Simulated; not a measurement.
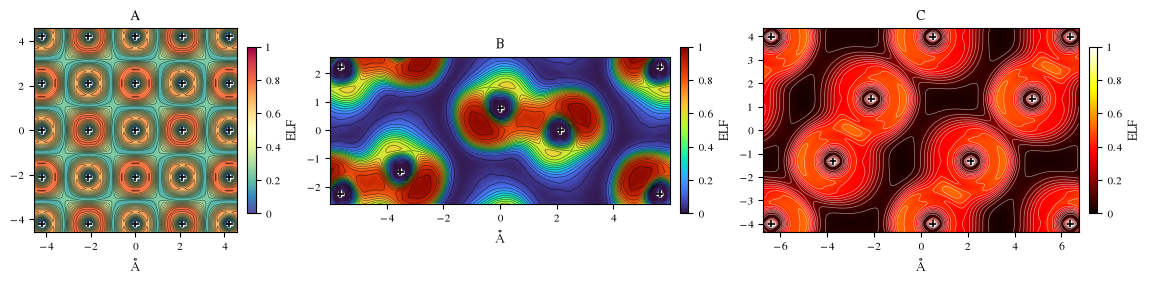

The ELF of 3 systems, each on a plane through atoms (crosses mark nuclei in the plane).

Method: DFT PBE, scalar-relativistic, plane waves, PAW.

System 1: Bi, the (110) plane of the conventional cell. Space group R-3m; changed on purpose from its base cell (volume × 1.06, shape and atoms relaxed).

```
Bi
1.0
     4.60663    0.00000    0.00000
    -2.30331    3.98946    0.00000
     0.00000    0.00000   12.76035
Bi
6
Direct
  0.00000 0.00000 0.23027
  0.66667 0.33333 0.56360
  0.33333 0.66667 0.89693
  0.66667 0.33333 0.10307
  0.33333 0.66667 0.43640
  0.00000 0.00000 0.76973
```

System 2: P, the (100) plane of the conventional cell. Space group Cmce; changed on purpose from its base cell (strain +0.000 along x and y, -0.015 along z, atoms carried along).

```
P
1.0
     3.31043    0.00000    0.00000
     0.00000   11.28544    0.00000
     0.00000    0.00000    4.48941
P
8
Cartesian
  0.0000 10.2238 4.1021
  1.6552 4.5811 4.1021
  0.0000 4.5811 2.6320
  1.6552 10.2238 2.6320
  0.0000 1.0616 0.3873
  1.6552 6.7043 0.3873
  0.0000 6.7043 1.8574
  1.6552 1.0616 1.8574
```

System 3: W3N4, the (100) plane of the conventional cell. Space group Pm-3m.

```
W N
1.0
     4.21614    0.00000    0.00000
     0.00000    4.21614    0.00000
     0.00000    0.00000    4.21614
W N
3 4
Direct
  0.50000 0.50000 0.00000
  0.00000 0.50000 0.50000
  0.50000 0.00000 0.50000
  0.50000 0.50000 0.50000
  0.50000 0.00000 0.00000
  0.00000 0.50000 0.00000
  0.00000 0.00000 0.50000
```

Which map belongs to which system?

Panel A is system 3, W3N4: the plane holds W and N. W–N (2.11 Å): the ELF peaks at about 0.80 in the valence shell of N, 0.6 Å from its nucleus, and is about 0.15 at the midpoint. Panel B is system 2, P: the plane holds P. P–P (2.26 Å): the ELF peaks at about 0.90 between the atoms. Panel C is system 1, Bi: the plane holds Bi. Bi–Bi (3.12 Å): the ELF reaches about 0.55 near the midpoint.

Wall times: PBE cell relaxation (7 atoms), 14 s on 2 threads of Intel Xeon Platinum 8259CL (Skylake/Cascade Lake); PBE single point (4 atoms), 18 s on 2 threads of AMD EPYC (Zen 3); PBE fixed-volume relaxation (2 atoms), 4.7 min on one thread of AMD EPYC (Zen 3). Launch command of the longest: `dft run input.yaml --threads 1 --pin off --max-ram 2560MiB --backend cpu --events-out ev --progress --plain --runs-dir out`. Each time covers all that its run computed. The hosts were shared, and the program was a development build.
